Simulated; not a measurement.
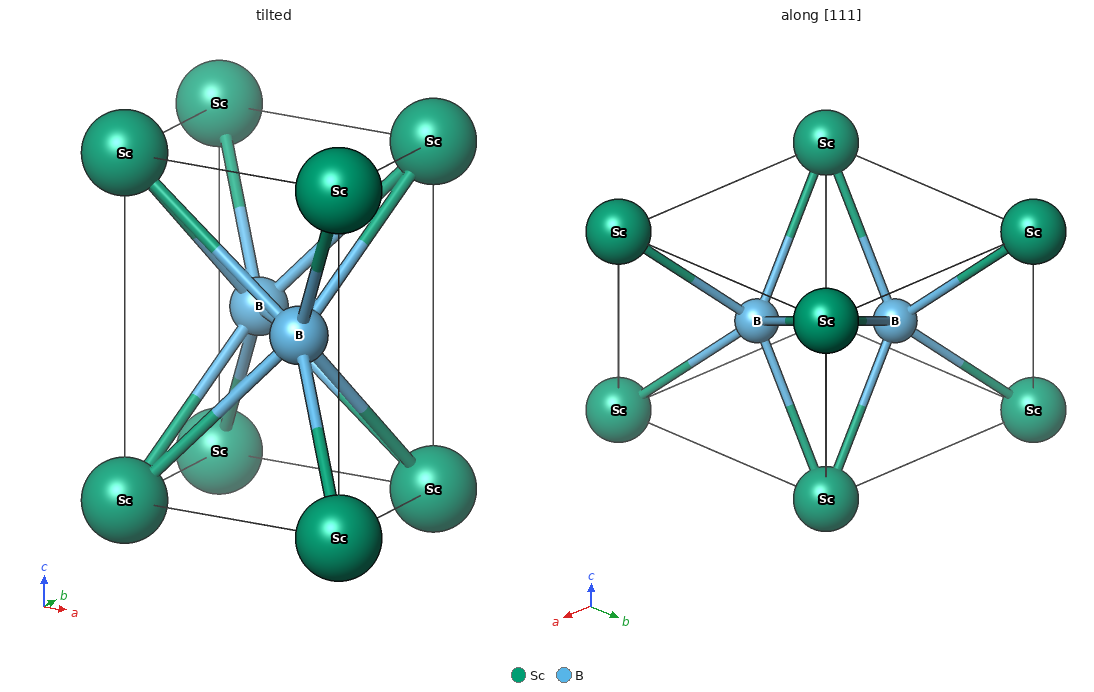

A ball-and-stick picture of a crystal structure, seen slightly off an axis and along [111]. Atoms at the boundary of the conventional unit cell (the box) are drawn once for each face, edge or corner they touch. Cell: a = 3.117 Å, b = 3.117 Å, c = 3.470 Å, α = 90.00°, β = 90.00°, γ = 120.00°.

Describe the crystal.

- Chemical formula ScB₂.
- The structure has P6/mmm (No. 191) symmetry and a primitive hexagonal lattice.
- The prototype is AlB₂ type.
- One cell contains 1 Sc, 2 B, 3 atoms in all.
- Sc is surrounded by twelve B at about 2.5 Å. About every B there are six Sc and three B (about 2.5 Å to Sc, 1.8 Å to B).
- The bonds build a three-dimensional framework.

The cell started as a structure as deposited in the Crystallography Open Database. It was relaxed with DFT PBEsol, scalar-relativistic, plane waves, PAW under a constraint or pressure on the cell, so some stress remains.

The run behind this (3 atoms in its input) took 14 s of wall time on one thread (processor not recorded). The command was `dft run input.yaml --threads 1 --pin off --max-ram 1331MiB --backend cpu --events-out ev --progress --plain --runs-dir out`. The program was a development build.
